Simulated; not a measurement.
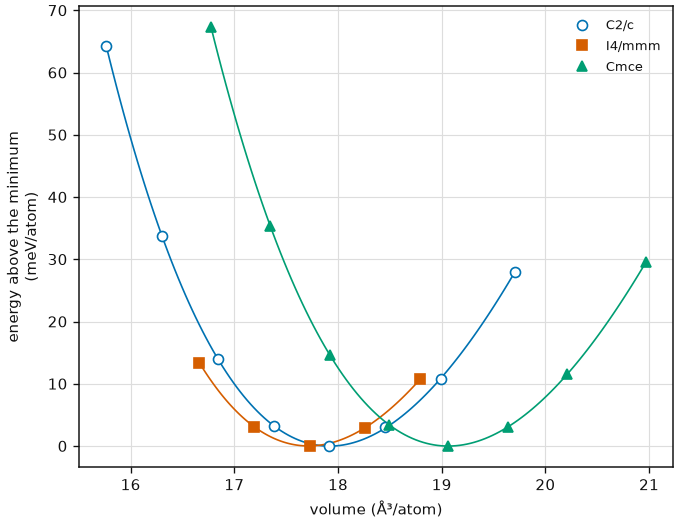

The plot gives the computed energy above the minimum against volume, with one curve for each structure, for Ga. Each energy curve has its own zero, so the curves don't rank the structures.

Calculation: third-order Birch-Murnaghan fit to density functional energies at scaled volumes of the given relaxed cell, shape and atoms relaxed at each volume (as far as symmetry leaves them free); energies count from the fitted minimum; plane waves with PAW datasets, Γ-centred k mesh. Level: PBEsol, no spin polarisation.

- wave cutoff: 420 eV
- occupations: Gaussian
- smearing width: 0.1 eV

Settings that differ: C2/c: k mesh 16×16×12; I4/mmm: k mesh 20×20×20; Cmce: k mesh 12×12×10.

Question: Order the curves by fitted equilibrium volume, smallest first.

Answer: I4/mmm 17.71, C2/c 17.92, Cmce 19.06 Å³/atom.

Run times: 21 of the runs behind this took 50 s to 4.2 min of wall time each (median 88 s), on one thread of Arm Neoverse V2 or Intel Xeon at 2.5 GHz (Skylake/Cascade Lake). The hosts were shared, so the times are rough. The program was a development build.
